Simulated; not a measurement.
## Electronic structure of Ga₁₇O₂₄ (cell charge +2, with a compensating background) (cell with a defect) in real space

```cif
data_structure
_symmetry_space_group_name_H-M 'P 1'
_symmetry_Int_Tables_number 1
_cell_length_a 7.5406
_cell_length_b 7.6536
_cell_length_c 8.4206
_cell_angle_alpha 72.477
_cell_angle_beta 75.384
_cell_angle_gamma 67.307
_cell_volume 422.39
loop_
_atom_site_label
_atom_site_type_symbol
_atom_site_fract_x
_atom_site_fract_y
_atom_site_fract_z
_atom_site_occupancy
Ga1 Ga 0.84902 0.82060 0.83977 1
Ga2 Ga 0.08277 0.71990 0.47827 1
Ga3 Ga 0.58461 0.08320 0.09264 1
Ga4 Ga 0.35127 0.33771 0.33413 1
Ga5 Ga 0.91038 0.40821 0.41618 1
Ga6 Ga 0.15181 0.16377 0.17115 1
Ga7 Ga 0.65625 0.66267 0.66559 1
Ga8 Ga 0.40945 0.91683 0.91371 1
Ga9 Ga 0.02761 0.78481 0.15434 1
Ga10 Ga 0.30599 0.53787 0.92939 1
Ga11 Ga 0.76156 0.04763 0.41902 1
Ga12 Ga 0.55457 0.28257 0.67235 1
Ga13 Ga 0.71987 0.46257 0.08413 1
Ga14 Ga 0.92556 0.17523 0.84810 1
Ga15 Ga 0.49558 0.71687 0.32261 1
Ga16 Ga 0.23349 0.97726 0.58366 1
O1 O 0.00958 0.98038 0.74276 1
O2 O 0.29414 0.75775 0.50205 1
O3 O 0.74563 0.24010 0.02397 1
O4 O 0.50482 0.50807 0.24909 1
O5 O 0.76021 0.23877 0.50573 1
O6 O 0.00777 0.95997 0.28298 1
O7 O 0.51493 0.48655 0.76316 1
O8 O 0.25318 0.75388 0.00512 1
O9 O 0.09764 0.56544 0.33744 1
O10 O 0.33779 0.31443 0.10177 1
O11 O 0.83704 0.81966 0.59901 1
O12 O 0.59250 0.06623 0.85296 1
O13 O 0.66827 0.67691 0.90214 1
O14 O 0.91221 0.40669 0.67176 1
O15 O 0.40154 0.93795 0.14941 1
O16 O 0.16209 0.18995 0.40605 1
O17 O 0.44428 0.90557 0.68471 1
O18 O 0.70229 0.64770 0.43277 1
O19 O 0.16039 0.16113 0.92192 1
O20 O 0.93266 0.39118 0.18601 1
O21 O 0.34028 0.33819 0.57215 1
O22 O 0.55448 0.08830 0.32805 1
O23 O 0.08293 0.59015 0.84171 1
O24 O 0.80989 0.84566 0.07036 1
Ga17 Ga 0.13640 0.39179 0.74246 1
```

The program warned that a starting moment wasn't kept; spin-polarised, but the moments vanished.

Level of theory: DFT PBEsol, scalar-relativistic, plane waves, PAW.

The density is the valence pseudo-density of a PAW calculation; it isn't the true density close to the nuclei.

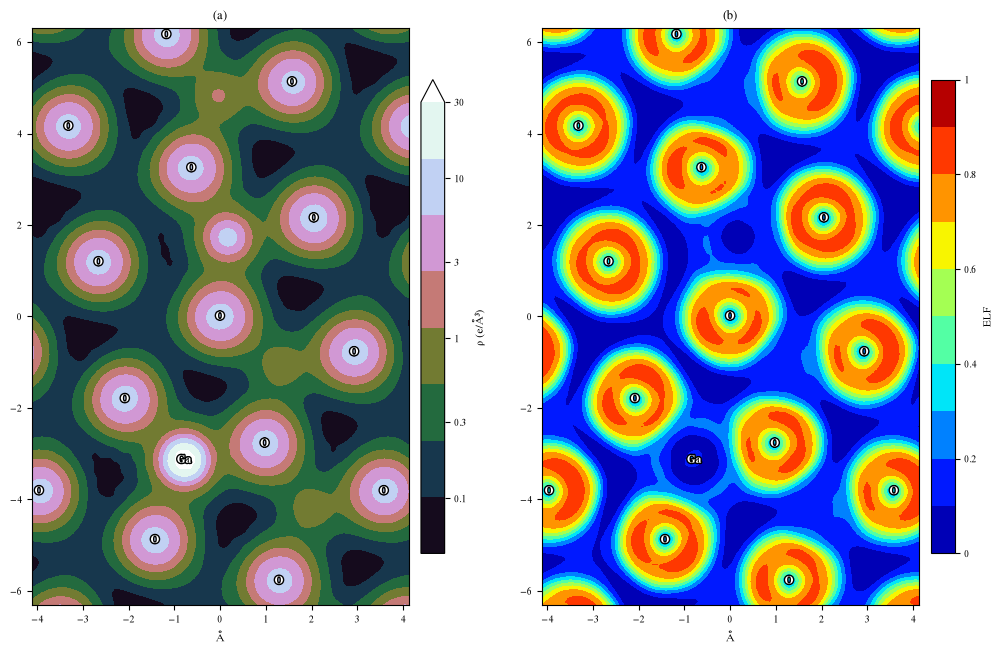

Figure 1. (a) valence charge density (pseudo); (b) electron localisation function on the (011̄) plane of the calculation cell.

### Read the bonding off the picture.

The plane passes through Ga and O nuclei.
Atoms just off the plane (Ga, 0.4 Å away) can leave unmarked features too.
Ga–O (1.79 Å): ρ at the midpoint is about 0.94 e/Å³; the ELF peaks at about 0.80 in the valence shell of O, 0.6 Å from its nucleus, and is about 0.45 at the midpoint.
Ga–O (1.87 Å): ρ at the midpoint is about 0.8 e/Å³; the ELF peaks at about 0.80 in the valence shell of O, 0.6 Å from its nucleus, and is about 0.40 at the midpoint.
Between the atoms the lowest density in this plane is 0.05 e/Å³.

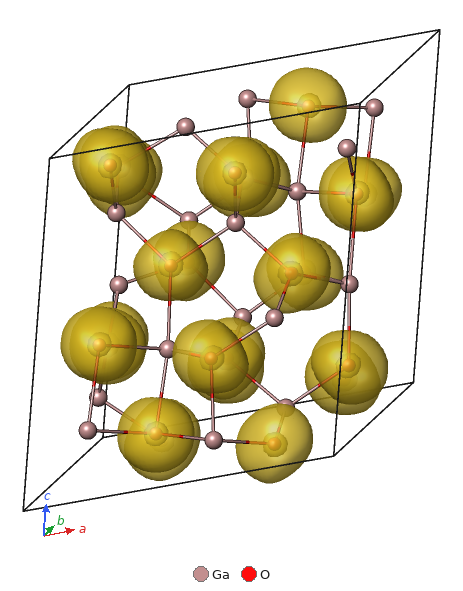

Figure 2. Isosurface of the ELF at 0.6 (yellow), seen slightly off an axis. Core shells and regions of very low density are left out. Sticks mark near contacts.

### What do the ELF domains correspond to?

The ELF exceeds this value in 24 regions wrapped around O (the valence shell of each), counted in one cell of 41 atoms. Any copies at cell faces, edges or corners count once.


 Ga–Ga (2.55 Å): the ELF is about 0.15 at the midpoint; no shared electron pair shows on this line.

The PBEsol relaxation behind this (41 atoms in its input) took 7.7 min on 4 threads of Arm Neoverse V2, with a peak memory of 2.3 GiB. Launch command: `dft run input.yaml --threads 4 --pin off --max-ram 10240MiB --backend cpu --events-out ev --progress --plain --runs-dir out`. The host was shared with other jobs. The program was a development build.
